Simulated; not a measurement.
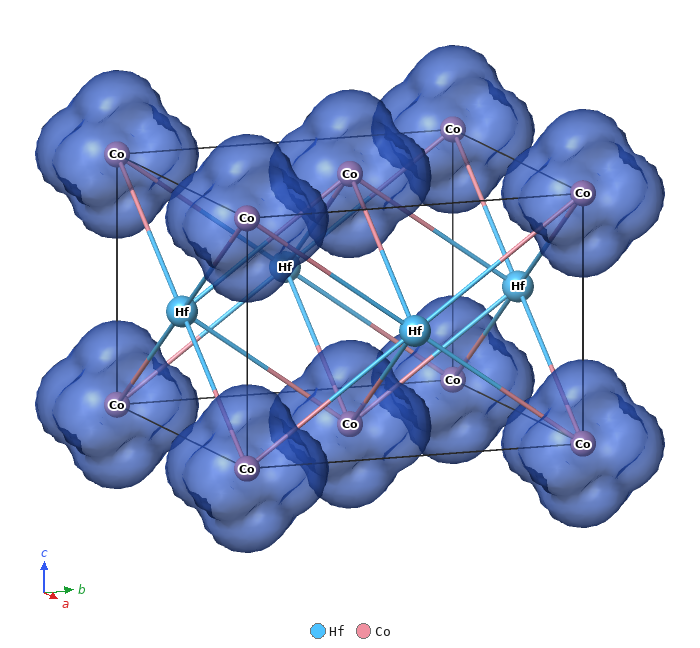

The picture shows: HfCo. Isosurfaces of the spin density at +0.04 (blue) and −0.04 e/Å³ (red), seen slightly off an axis. Sticks mark near contacts.

Space group Cmmm; spin-polarised.

Level of theory: DFT PBE, scalar-relativistic, plane waves, PAW.

In a PAW calculation such maps are meaningful between the atoms, not at the nuclei.

```
CELL_PARAMETERS angstrom
0.00000 -0.00381 -4.47167
0.00000 4.48824 0.00382
3.17367 0.00000 0.00000
ATOMIC_POSITIONS crystal
Hf 0.50000 0.00000 0.50000
Hf 0.00000 0.50000 0.50000
Co 0.00000 0.00000 0.00000
Co 0.50000 0.50000 0.00000
```

> Which atoms carry the moments, and with what signs?

The largest spin moments sit on Co: +1.1 μB (×2) in one cell of 4 atoms, with smaller moments on other sites: Hf (up to −0.06 μB): parallel main moments, as the calculation's own cell holds one site of this kind. The cell of the calculation (2 atoms) carries 0.9 μB of net spin moment. Only one sign reaches the isovalue.

The PBE cell relaxation behind this (2 atoms in its input) took 46 s (wall time) on 4 threads of Intel Xeon Platinum 8488C (Sapphire Rapids), with a peak memory of 0.86 GiB. The host was shared with other jobs. The program was a development build.
